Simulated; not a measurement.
**Single-point calculation, with input and output: Eu**

System: Eu (2 atoms in the cell).
Method: DFT, r2SCAN, plane waves, PAW, spin-polarised.

The structure derives from an entry of the Crystallography Open Database. Figures and captions count atoms from 1; the log counts them from 0 in places.

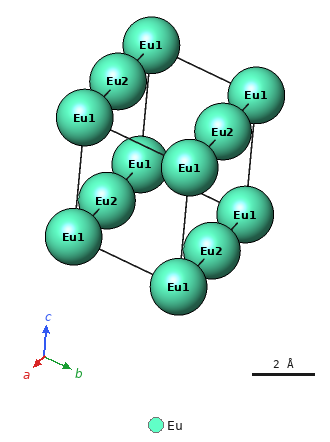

The structure (spheres-only view of the cell of the calculation, seen slightly off an axis; atoms are numbered from 1 in the order of the input).

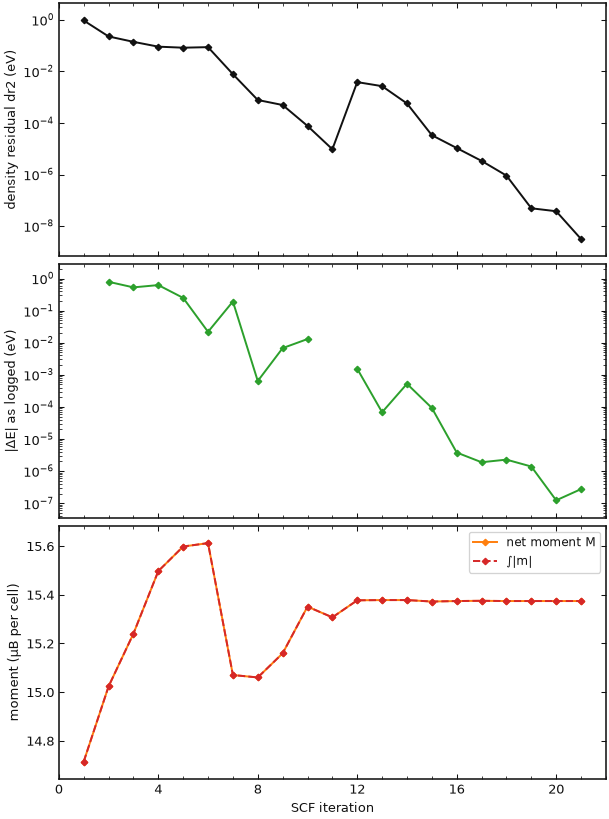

Convergence of the self-consistent field: density residual dr2, size of the energy change and magnetic moment against the SCF iteration. The residual comes down, with one marked jump up, by a factor of about 400, at step 12. The net moment goes from 14.7 to 15.4 μB per cell.

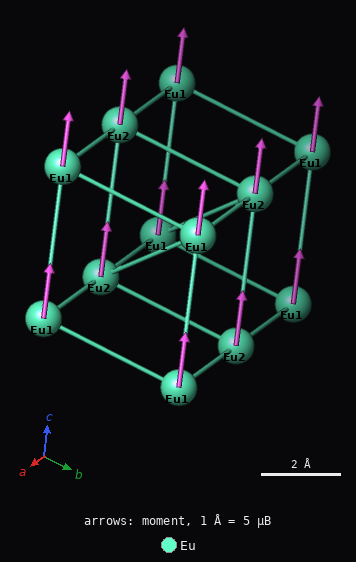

Magnetic moments of the sites as pink arrows (ball-and-stick view of the cell of the calculation, seen slightly off an axis; atoms are numbered from 1 in the order of the input); small moments hardly show. The run is collinear, so the axis drawn is arbitrary. Site moments: Eu1, Eu2 (7.24 μB). They are counted near the atoms and needn't add up to the moment of the cell.

The input that produced these results follows, with the program's output.

Input file
```yaml
crystal:
  lattice:
    - [-4.52399988, 4.52399988, 4.52399988]
    - [2.26199994, -2.26199994, 2.26199994]
    - [2.26199994, 2.26199994, -2.26199994]
  atoms:
    - { symbol: Eu, position: [0.0, 0.0, 0.0], spin: 7.3 }
    - { symbol: Eu, position: [0.5, 0.0, 0.0], spin: 7.3 }
kpoints:
  mp_grid: { grid: [3, 6, 6], shift: [0, 0, 0] }
magnetization:
  spin_polarized: true
scf:
  occupations: { method: cold, width: 0.0776 }
  n_extra_bands: 32
  mixing: { preconditioner: kerker }
hamiltonian:
  pseudopotentials: { kind: paw }
  xc: r2scan
basis:
  ecutwfc: 500
output:
  forces: true
  stress: true
  eigenvalues: true
```

Launch command:
```bash
dft run input.yaml --threads 1 --pin off --max-ram 2560MiB --backend cpu --events-out ev --progress --plain --runs-dir out
```

The program's output
```
Warning: where an SCF of this run starts from atoms to list the orders of its open shells, Eu (sites 0, 1, from 0) starts with 6.32 μB on its 4f shell and 0.68 μB on its 5d shell, in the place of the 7.30 μB that the deck gives it: its open shells can hold no more by Hund's first rule. To start from spheres of the given moment, type scf.initial_density.shell_occupations: []
scf.n_extra_bands = 32 over 17 filled bands (N_el = 34.0): the run solves 49 bands
Engine: dft, x86_64-unknown-linux-gnu
Pseudopotentials: kind: paw
Pseudopotential: Eu, paw, valence charge 17, recommended cutoff 500 eV (meta_gga), Eu.paw
Functional definition: r2SCAN
  parameter k0 = 0.174
  parameter k1 = 0.065
  parameter a1 = 4.9479
  exchange = r2scan_x(k0 = k0, k1 = k1, a1 = a1)
  correlation = r2scan_c
Crystal: 2 atoms, lattice volume = 92.591 Å³
Basis set: ecut = 500 eV, 2385 PW (Γ), exchange–correlation on 240×120×120 points (64 copies of the dense FFT grid, shifted against one another)
Bands: 49, of which v1, the nominal top of the filled ones, is band 17 counted from 1 (16 counted from 0)
Symmetry: 16 space group operations
Space group: Im-3m (ITA 229), of the structure as read, at distance tolerance 4.5e-5 Å
Magnetic group: BNS 229.140 (UNI 1642), of the structure as read, at distance tolerance 4.5e-5 Å
k-points: 26 of 108
Non-local potential: Eu, projectors of the file, l = 0: 3, l = 1: 2, l = 2: 2, l = 3: 3
PAW form: soft (Blöchl's): semilocal exchange-correlation on the pseudo side does not see the compensation charge
PAW frozen core: Eu, regenerated for the run's functional (the file was generated under x = pbe(κ = 0.804, μ = 0.2195149727645171), c = pbe(β = 0.06672455060314922))
PAW one-centre angular grid: Eu, 2702 points (default); XC on 160 Gauss nodes
Initial density: superposition of atomic densities (chi_scale 0.1, normalization cell)
Starting moments: Σ|m| = 14.6 μB on 2 of 2 sites
Initial wavefunctions: pseudopotential atomic-orbital guess
Functional: x = r2scan, c = r2scan; τ floored in thin density (d = 2e-4 eV/Å³)
spin=Collinear: Kerker preconditioning applied to the charge; magnetization (m = ρ↑ − ρ↓) channel mixes plain (no charge-response kernel on spin).
iter 1 solved again at ethr=2.48e-3 eV; its pass at ethr=3.10e-3 eV (dr2=8.43e-1 eV) is discarded
SCF iter   1: F=—  HF=-17557.946867 eV  |F-HF|=—  |Δ(HF+E_count)|=         —  Δρ=5.29e-2 (↑5.29e-2 ↓2.05e-2)  dr2=9.49e-1  dr2_τ=4.60e-3  dr2_m=1.09e0  M=14.714 μB ∫|m|=14.714 μB  β_m=1.00  ethr=2.48e-3  ⟨swp⟩=6.9  Hψ=17087  notcnv=0  defer=1
Mixer restart at iter 1: flushing history
SCF iter   2: F=—  HF=-17558.735651 eV  |F-HF|=—  |Δ(HF+E_count)|=   7.89e-1  Δρ=9.86e-3 (↑8.77e-3 ↓9.86e-3)  dr2=2.28e-1  dr2_τ=1.81e-2  dr2_m=7.48e-3  M=15.023 μB ∫|m|=15.023 μB  β_m=1.00  ethr=2.48e-3  ⟨swp⟩=2.6  Hψ=4571  notcnv=0  defer=915  κ⁻¹=1.0e0(r=1)
SCF iter   3: F=—  HF=-17559.264221 eV  |F-HF|=—  |Δ(HF+E_count)|=   5.29e-1  Δρ=7.60e-3 (↑7.60e-3 ↓6.26e-3)  dr2=1.41e-1  dr2_τ=1.73e-3  dr2_m=1.29e-3  M=15.240 μB ∫|m|=15.240 μB  β_m=1.00  ethr=6.71e-4  ⟨swp⟩=2.7  Hψ=4243  notcnv=0  defer=924  κ⁻¹=2.1e-2(r=2)
SCF iter   4: F=—  HF=-17559.888708 eV  |F-HF|=—  |Δ(HF+E_count)|=   6.24e-1  Δρ=7.30e-3 (↑7.30e-3 ↓3.10e-3)  dr2=9.16e-2  dr2_τ=5.94e-4  dr2_m=5.27e-3  M=15.497 μB ∫|m|=15.497 μB  β_m=1.00  ethr=4.14e-4  ⟨swp⟩=3.3  Hψ=4658  notcnv=0  defer=928  κ⁻¹=4.2e-3(r=3)
SCF iter   5: F=—  HF=-17560.137785 eV  |F-HF|=—  |Δ(HF+E_count)|=   2.49e-1  Δρ=6.55e-3 (↑6.55e-3 ↓2.61e-3)  dr2=8.35e-2  dr2_τ=3.29e-4  dr2_m=4.99e-3  M=15.598 μB ∫|m|=15.598 μB  β_m=1.00  ethr=2.70e-4  ⟨swp⟩=2.6  Hψ=4303  notcnv=0  defer=939  κ⁻¹=3.8e-4(r=4)
SCF iter   6: F=—  HF=-17560.115973 eV  |F-HF|=—  |Δ(HF+E_count)|=   2.18e-2  Δρ=6.82e-3 (↑6.82e-3 ↓2.62e-3)  dr2=8.77e-2  dr2_τ=3.23e-4  dr2_m=5.57e-3  M=15.612 μB ∫|m|=15.612 μB  β_m=1.00  ethr=2.46e-4  ⟨swp⟩=1.5  Hψ=2805  notcnv=0  defer=939  κ⁻¹=1.6e-5(r=5)
SCF iter   7: F=—  HF=-17560.308389 eV  |F-HF|=—  |Δ(HF+E_count)|=   1.92e-1  Δρ=1.80e-3 (↑1.80e-3 ↓1.44e-3)  dr2=7.85e-3  dr2_τ=2.19e-4  dr2_m=1.19e-3  M=15.070 μB ∫|m|=15.070 μB  β_m=1.00  ethr=2.46e-4  ⟨swp⟩=3.0  Hψ=4586  notcnv=0  defer=939  κ⁻¹=6.9e-6(r=6)
SCF iter   8: F=—  HF=-17560.309030 eV  |F-HF|=—  |Δ(HF+E_count)|=   6.41e-4  Δρ=1.45e-3 (↑1.45e-3 ↓1.30e-3)  dr2=7.82e-4  dr2_τ=8.10e-5  dr2_m=1.21e-3  M=15.060 μB ∫|m|=15.060 μB  β_m=1.00  ethr=2.31e-5  ⟨swp⟩=2.7  Hψ=4289  notcnv=0  defer=953  κ⁻¹=6.9e-6(r=7)
SCF iter   9: F=—  HF=-17560.315809 eV  |F-HF|=—  |Δ(HF+E_count)|=   6.78e-3  Δρ=9.60e-4 (↑9.60e-4 ↓9.38e-4)  dr2=4.99e-4  dr2_τ=3.88e-5  dr2_m=5.79e-4  M=15.159 μB ∫|m|=15.159 μB  β_m=1.00  ethr=2.30e-6  ⟨swp⟩=2.0  Hψ=3943  notcnv=0  defer=950  κ⁻¹=2.9e-6(r=8)
SCF iter  10: F=—  HF=-17560.328834 eV  |F-HF|=—  |Δ(HF+E_count)|=   1.30e-2  Δρ=4.45e-4 (↑4.45e-4 ↓3.88e-4)  dr2=7.71e-5  dr2_τ=8.88e-6  dr2_m=9.64e-5  M=15.351 μB ∫|m|=15.351 μB  β_m=1.00  ethr=1.47e-6  ⟨swp⟩=2.2  Hψ=3944  notcnv=0  defer=949  κ⁻¹=8.6e-5(r=8)
SCF iter  11: F=—  HF=-17560.323843 eV  |F-HF|=—  |Δ(HF+E_count)|=         —  Δρ=8.52e-4 (↑8.52e-4 ↓8.30e-4)  dr2=9.61e-6  dr2_τ=3.05e-5  dr2_m=5.97e-4  M=15.307 μB ∫|m|=15.307 μB  β_m=1.20  ethr=2.27e-7  ⟨swp⟩=2.6  Hψ=3973  notcnv=0  defer=952
Mixer restart at iter 11: flushing history
iteration 11: the input's own smearing fills from here on; a Gaussian of 0.0776 eV has filled iterations ahead of it
SCF iter  12: F=—  HF=-17560.325382 eV  |F-HF|=—  |Δ(HF+E_count)|=   1.54e-3  S|Δr|=    0.00e0  Δρ=2.14e-3 (↑2.14e-3 ↓5.52e-4)  dr2=3.86e-3  dr2_τ=8.02e-6  dr2_m=1.16e-3  M=15.377 μB ∫|m|=15.377 μB  β_m=1.20  ethr=2.83e-8  ⟨swp⟩=3.1  Hψ=3636  notcnv=0  defer=942  κ⁻¹=1.0e0(r=1)
SCF iter  13: F=—  HF=-17560.325450 eV  |F-HF|=—  |Δ(HF+E_count)|=   6.82e-5  S|Δr|=    0.00e0  Δρ=1.65e-3 (↑1.65e-3 ↓4.89e-4)  dr2=2.69e-3  dr2_τ=9.04e-6  dr2_m=6.36e-4  M=15.378 μB ∫|m|=15.378 μB  β_m=1.20  ethr=2.83e-8  ⟨swp⟩=2.0  Hψ=2434  notcnv=0  defer=942  κ⁻¹=6.1e-3(r=2)
SCF iter  14: F=—  HF=-17560.325974 eV  |F-HF|=—  |Δ(HF+E_count)|=   5.24e-4  S|Δr|=    0.00e0  Δρ=7.00e-4 (↑7.00e-4 ↓2.10e-4)  dr2=5.73e-4  dr2_τ=8.30e-7  dr2_m=1.10e-4  M=15.378 μB ∫|m|=15.378 μB  β_m=1.20  ethr=2.83e-8  ⟨swp⟩=2.4  Hψ=2610  notcnv=0  defer=942  κ⁻¹=2.0e-3(r=3)
SCF iter  15: F=—  HF=-17560.326067 eV  |F-HF|=—  |Δ(HF+E_count)|=   9.29e-5  S|Δr|=    0.00e0  Δρ=1.23e-4 (↑1.23e-4 ↓7.71e-5)  dr2=3.37e-5  dr2_τ=3.07e-7  dr2_m=4.24e-6  M=15.372 μB ∫|m|=15.372 μB  β_m=1.20  ethr=2.83e-8  ⟨swp⟩=2.1  Hψ=2548  notcnv=0  defer=942  κ⁻¹=5.7e-4(r=4)
SCF iter  16: F=—  HF=-17560.326063 eV  |F-HF|=—  |Δ(HF+E_count)|=   3.79e-6  S|Δr|=    0.00e0  Δρ=7.37e-5 (↑7.37e-5 ↓4.69e-5)  dr2=1.07e-5  dr2_τ=8.50e-8  dr2_m=1.91e-6  M=15.374 μB ∫|m|=15.374 μB  β_m=1.20  ethr=2.83e-8  ⟨swp⟩=2.0  Hψ=2346  notcnv=0  defer=942  κ⁻¹=2.2e-4(r=5)
SCF iter  17: F=—  HF=-17560.326061 eV  |F-HF|=—  |Δ(HF+E_count)|=   1.89e-6  S|Δr|=    0.00e0  Δρ=6.83e-5 (↑6.83e-5 ↓1.98e-5)  dr2=3.39e-6  dr2_τ=1.69e-8  dr2_m=1.04e-6  M=15.375 μB ∫|m|=15.375 μB  β_m=1.20  ethr=2.83e-8  ⟨swp⟩=2.1  Hψ=2424  notcnv=0  defer=942  κ⁻¹=1.9e-5(r=6)
SCF iter  18: F=—  HF=-17560.326063 eV  |F-HF|=—  |Δ(HF+E_count)|=   2.28e-6  S|Δr|=    0.00e0  Δρ=3.67e-5 (↑3.67e-5 ↓1.76e-5)  dr2=9.13e-7  dr2_τ=1.52e-8  dr2_m=3.99e-7  M=15.374 μB ∫|m|=15.374 μB  β_m=1.20  ethr=9.97e-9  ⟨swp⟩=1.9  Hψ=2286  notcnv=0  defer=942  κ⁻¹=2.2e-6(r=7)
SCF iter  19: F=—  HF=-17560.326065 eV  |F-HF|=—  |Δ(HF+E_count)|=   1.39e-6  S|Δr|=    0.00e0  Δρ=7.74e-6 (↑7.74e-6 ↓3.46e-6)  dr2=4.92e-8  dr2_τ=7.47e-10  dr2_m=8.02e-9  M=15.374 μB ∫|m|=15.374 μB  β_m=1.20  ethr=2.94e-10  ⟨swp⟩=12.8  Hψ=18722  notcnv=0  κ⁻¹=3.9e-7(r=8)
SCF iter  20: F=—  HF=-17560.326065 eV  |F-HF|=—  |Δ(HF+E_count)|=   1.23e-7  S|Δr|=    0.00e0  Δρ=7.96e-6 (↑7.96e-6 ↓3.57e-6)  dr2=3.78e-8  dr2_τ=8.52e-10  dr2_m=1.37e-8  M=15.374 μB ∫|m|=15.374 μB  β_m=1.20  ethr=1.45e-10  ⟨swp⟩=4.4  Hψ=6963  notcnv=0  κ⁻¹=7.0e-7(r=8)
SCF iter  21: F=-17560.326065 eV  HF=-17560.326065 eV  |F-HF|=9.65e-9  |Δ(HF+E_count)|=   2.75e-7  S|Δr|=    0.00e0  Δρ=1.67e-6 (↑1.67e-6 ↓1.40e-6)  dr2=3.16e-9  dr2_τ=7.73e-11  dr2_m=3.58e-10  M=15.374 μB ∫|m|=15.374 μB  ethr=1.11e-10  ⟨swp⟩=5.0  Hψ=8798  notcnv=0
SCF 1 converged in 21 iterations: F = -17560.326065 eV  dr2 = 3.16e-9
  greatest PAW one-centre occupation: 0.998 electrons in one spin orbital (limit 2), on the Eu atom at site 1 (counted from 0), in its partial waves of l = 0
this state was not tested for a lower state beside it, because cold or Methfessel-Paxton smearing, or corrected tetrahedra, fill the levels in a way that the test cannot read (fill_not_monotonic; see scf.lower_state_search)
SCF converged after 21 iterations
Magnetization: 15.3737 μB (24.6868 up, 9.3132 down)
Absolute magnetization: 15.3737 μB (∫|ρ↑−ρ↓|, with the PAW one-centre terms)
Spin contamination: 0.0161 ħ² per cell (⟨S²⟩ above its minimum at these occupations)
Per-site moments (μB) at R_I (Å): [(7.243728819696196, 1.6161332644040727), (7.243728819696196, 1.6161332644040727)]
Free energy (F): -17560.326065 eV
Harris-Foulkes:  -17560.326065 eV  (|F-HF|=9.65e-9)
Internal energy: -17560.330815 eV  (E = F + TS)
E sigma→0 (E₀):  -17560.327649 eV
Entropy (-TS):   0.004750 eV (2.375 meV/atom)
Fermi energy:    8.097278 eV
--- Per-component energies (eV) ---
  E_band       = -139.761762
  E_kinetic    = 695.685027
  E_local      = -4490.008432  (includes V_loc(G=0)·N_el)
  E_nonlocal   = 953.671018
  E_hartree    = 1783.749089
  E_xc         = -337.005615
  E_vxc        = -444.542390  (∫ρ·V_xc dr)
  E_paw        = -12819.357072  (= ΣΔE_a)
  E_vpaw       = -448.381007  (= ΣTr[D̂ρ^β])
  E_aug_tail   = 0.000000  (compensation charges beyond the density's cutoff)
  E_vtau       = 26.317869  (kinetic-family band-sum trace: ∫τ·v_τ [+ j·A + Jᵃ·Aᵃ] dr)
  E_ewald      = -3347.626318
  E_core_change = 0.561487  (= ΣΔE_core)
  E_smearing   = 0.004750  (= −TS)
  E_closure    = 0.000000  (closes the sum)
  Σ components = -17560.326065   (vs F -17560.326065, Δ=0.00e0)
--- Forces (eV/Å), atoms counted from 1 ---
  atom   1  Eu     0.00000000     0.00000000     0.00000000
  atom   2  Eu     0.00000000     0.00000000     0.00000000
  max |Σ_I F_I| component: 1.23e-29 eV/Å
--- Stress (GPa, compression-positive) ---
       -0.651044      -0.000000       0.000000
        0.000000      -0.651043       0.000001
        0.000000       0.000001      -0.651043
  P = ⅓ Tr σ = -0.6510 GPa (-6.510 kbar)
--- Band table (eV; the first three rows and the last of 52) ---
  k-point 0 ↑: bands = ["-34.9594", "-34.9355", "-13.3104", "-13.0836", "-12.9803", "-12.9778", "-12.9778", "-12.9778", "3.4805", "6.3703", "7.4704", "7.4884", "7.5101", "7.5154", "7.5154", "7.5154", "7.6074", "7.6114", "7.6114", "7.6114", "7.6242", "7.6305", "7.6410", "7.6429", "8.4249", "8.7700", "10.1842", "10.1842", "10.1842", "11.5783", "11.5935", "11.5935", "12.2342", "13.7976", "15.0317", "15.2490", "17.4414", "17.4414", "17.4414", "17.6288", "21.6898", "22.8998", "22.9082", "22.9432", "22.9432", "23.7857", "23.7857", "23.7857", "25.2106"]
  k-point 1 ↑: bands = ["-34.9534", "-34.9355", "-13.2682", "-13.1032", "-13.0640", "-13.0051", "-13.0045", "-12.9784", "4.0704", "6.5193", "7.4767", "7.4953", "7.5124", "7.5200", "7.5220", "7.5360", "7.5866", "7.5873", "7.5876", "7.6020", "7.6020", "7.6226", "7.6262", "7.6427", "8.2858", "8.7652", "9.7652", "9.7789", "10.7957", "11.2873", "11.4884", "11.6373", "12.1857", "13.6342", "14.7780", "16.3435", "17.5084", "17.7467", "18.4294", "18.5362", "20.4706", "20.8863", "20.8864", "22.1861", "22.5708", "23.6633", "24.2060", "25.2694", "26.3137"]
  k-point 2 ↑: bands = ["-34.9415", "-34.9355", "-13.2682", "-13.2301", "-13.1032", "-13.0574", "-13.0051", "-12.9796", "5.4902", "6.5193", "7.4767", "7.4953", "7.4989", "7.5036", "7.5220", "7.5304", "7.5678", "7.5873", "7.5956", "7.6020", "7.6145", "7.6229", "7.6262", "7.6427", "8.2858", "8.7400", "8.7652", "9.0780", "11.4884", "11.5792", "11.9178", "12.1857", "12.3995", "13.6342", "14.7780", "16.3003", "16.3057", "16.3435", "17.5084", "19.6277", "20.8863", "21.0546", "21.7922", "21.9554", "22.1861", "23.1356", "23.6633", "25.2694", "26.3137"]
  k-point 25 ↓: bands = ["-31.1664", "-31.1473", "-10.4951", "-10.3664", "-10.3055", "-10.2759", "-10.2415", "-10.2415", "6.1284", "8.7853", "9.4458", "9.4838", "11.0470", "11.0470", "11.0827", "11.9001", "13.1255", "13.6602", "13.7655", "13.8424", "13.8424", "13.8574", "13.8740", "13.9128", "13.9417", "14.0025", "14.0045", "14.0547", "14.0594", "14.1262", "14.1417", "14.1417", "14.2593", "15.0971", "16.6775", "17.9595", "18.0409", "19.0186", "20.6476", "20.7907", "20.7907", "22.8455", "23.3587", "23.3587", "24.2052", "24.3981", "25.7195", "26.2917", "27.3662"]
```

Results in brief

```tsv
quantity	value
outcome	converged
space group (tolerance 0.01 Å)	Im-3m (229)
electrons treated	34
free energy	−17560.3261 eV
Fermi energy	8.097 eV
net moment of the cell	15.37 μB
integrated absolute moment	15.37 μB
pressure	−0.65 GPa
largest force (length of the vector)	under 0.001 eV/Å
hardware	1 thread of an x86-64 CPU, shared host
wall time	26 s
peak memory	0.8 GiB
```

Notes

Settings noted for this run: scf.n_extra_bands set to 32; scf.mixing.preconditioner set to kerker. The program warns: no lower state was ruled out.
